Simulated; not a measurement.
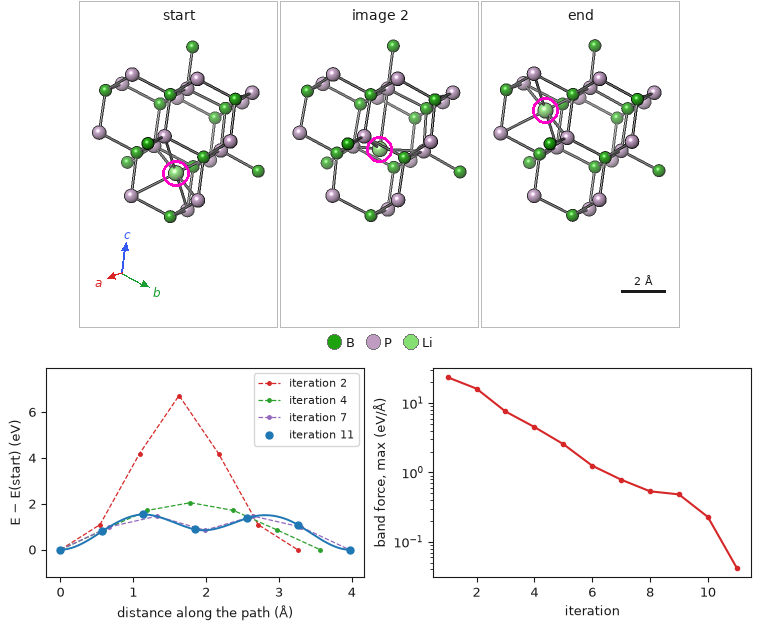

A nudged-elastic-band calculation for a defect cell of composition LiB16P16 (cell charge +1) (33 atoms in the cell). Images are numbered from 0 (start) to 6 (end). The plot follows the band through its iterations. A ball-and-stick model of the atoms within 4.6 Å of the middle of the path, seen slightly off an axis. The moving atom is ringed, with any periodic copies. Bonds to atoms that aren't drawn are left out.

Method: DFT PBE, scalar-relativistic, plane waves, PAW. Settings: plane-wave cutoff 420 eV; k-point mesh 2 × 2 × 2; Gaussian smearing 0.02 eV; 5 movable images; climbing image.

How did the profile develop, and is the result final?

The run is converged, with reservations. The band converged in 11 iterations. The largest component of the band force went from 24 to 0.042 eV/Å. The climbing image converged on the top of the path. Its curvatures weren't checked. The first iteration put the highest image at 11.06 eV. The two ends have the same energy, and the highest point, image 2, lies 1.54 eV above the start. The profile has 2 maxima (images 2, 4) with a dip at image 3 (+0.88 eV), so the process runs in steps.

Limits of the set-up: the periodic images lie only 7.9 Å apart, so the values are limited by the cell's size; the cell is charged, on a uniform background, and energies carry no finite-size correction.

Time and hardware: a run of the PBE path search behind this (33 atoms in its input) took 2.3 min of wall time on 4 threads of Intel Xeon 6975P-C (Granite Rapids), with a peak memory of 1.9 GiB. The command was `dft run input.yaml --threads 4 --pin off --max-ram 8192MiB --backend cpu --events-out ev --progress --plain --runs-dir out`. The host was shared with other jobs. The program was a development build.
